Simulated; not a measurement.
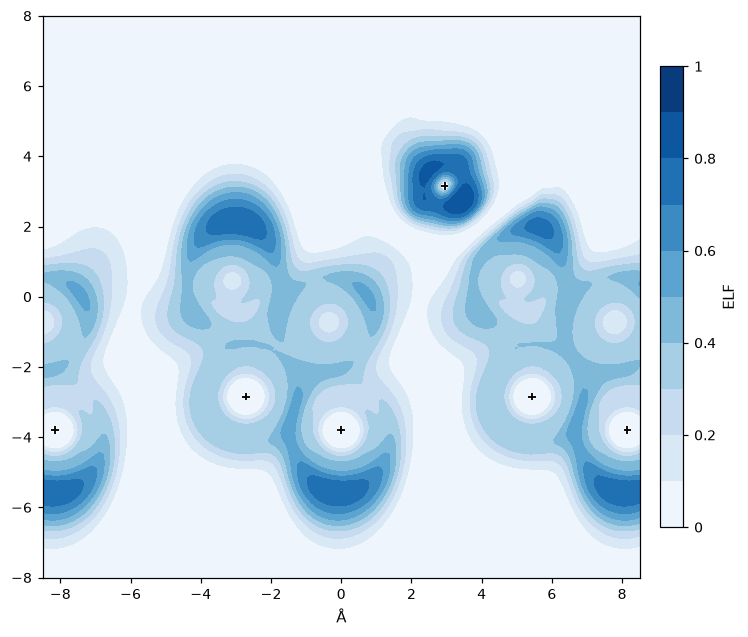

The ELF on a plane through atoms (crosses mark nuclei in the plane).

These are results of DFT PBE, scalar-relativistic, plane waves, PAW, not measurements.

Candidates:
A. Sn16H2O (slab), a = 9.41 Å, b = 9.41 Å, c = 22.80 Å, α = 90.00°, β = 90.00°, γ = 120.00°. Relaxed with some atoms held in place (force components of up to 0.6 eV/Å remain on those).
B. BiTe, a = 4.84 Å, b = 4.84 Å, c = 9.94 Å, α = 90.00°, β = 90.00°, γ = 120.00°. Space group R-3m; a structure from a database of computed crystals, not necessarily the ambient phase; computed without spin polarisation.
C. GaAs, a = 5.75 Å, b = 5.75 Å, c = 5.75 Å, α = 90.00°, β = 90.00°, γ = 90.00°. Space group F-43m.

Which system is this?

Candidate A: Sn16H2O on the (110) plane of the calculation cell, a cut from vacuum to vacuum, which holds Sn and O. Sn–Sn (2.88 Å): the ELF reaches about 0.55 near the midpoint.

Timing: 3 timed runs behind this (inputs of 2 to 19 atoms) took 23 s to 53 min of wall time each, on 1 to 4 threads of various Arm Neoverse and Intel Xeon processors. The hosts were shared, so the times are rough. The program was a development build.
